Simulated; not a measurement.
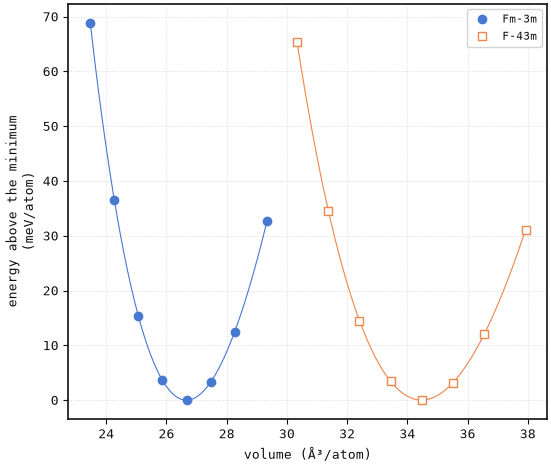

Plotted: energy above the minimum against volume, with one curve for each structure, for MgTe. Each energy curve has its own zero, so the curves don't rank the structures.

How it was computed, with an electronic-structure code: third-order Birch-Murnaghan fit to density functional energies at scaled volumes of the given relaxed cell, shape and atoms relaxed at each volume (as far as symmetry leaves them free); energies count from the fitted minimum; plane waves with PAW datasets, Γ-centred k mesh. Level: PBE, no spin polarisation.

- wave cutoff: 420 eV
- occupations: Gaussian
- smearing width: 0.02 eV

Settings that differ: Fm-3m: k mesh 10×10×10; F-43m: k mesh 8×8×8.

Give the values behind the plot as a table.

Fm-3m:
| volume (Å³/atom) | energy above the minimum (meV/atom) |
| --- | --- |
| 23.467 | 68.9 |
| 24.267 | 36.6 |
| 25.067 | 15.3 |
| 25.867 | 3.6 |
| 26.667 | 0.0 |
| 27.467 | 3.3 |
| 28.267 | 12.5 |
| 29.334 | 32.6 |

F-43m:
| volume (Å³/atom) | energy above the minimum (meV/atom) |
| --- | --- |
| 30.339 | 65.3 |
| 31.373 | 34.6 |
| 32.407 | 14.5 |
| 33.442 | 3.4 |
| 34.476 | 0.0 |
| 35.510 | 3.2 |
| 36.544 | 12.0 |
| 37.923 | 31.1 |

Keep in mind: a crossing between the sampled k points may be missed (Fm-3m).

Wall-clock times with 2 atoms in the input, where recorded: PBE single point (14 runs), 1.1 to 2.6 s each; PBE cell relaxation (2 runs), 6.9 to 12 s each. They ran on one thread of Intel Xeon 6975P-C (Granite Rapids). Each time covers all that its run computed. The hosts were shared, so the times are rough. The program was a development build.
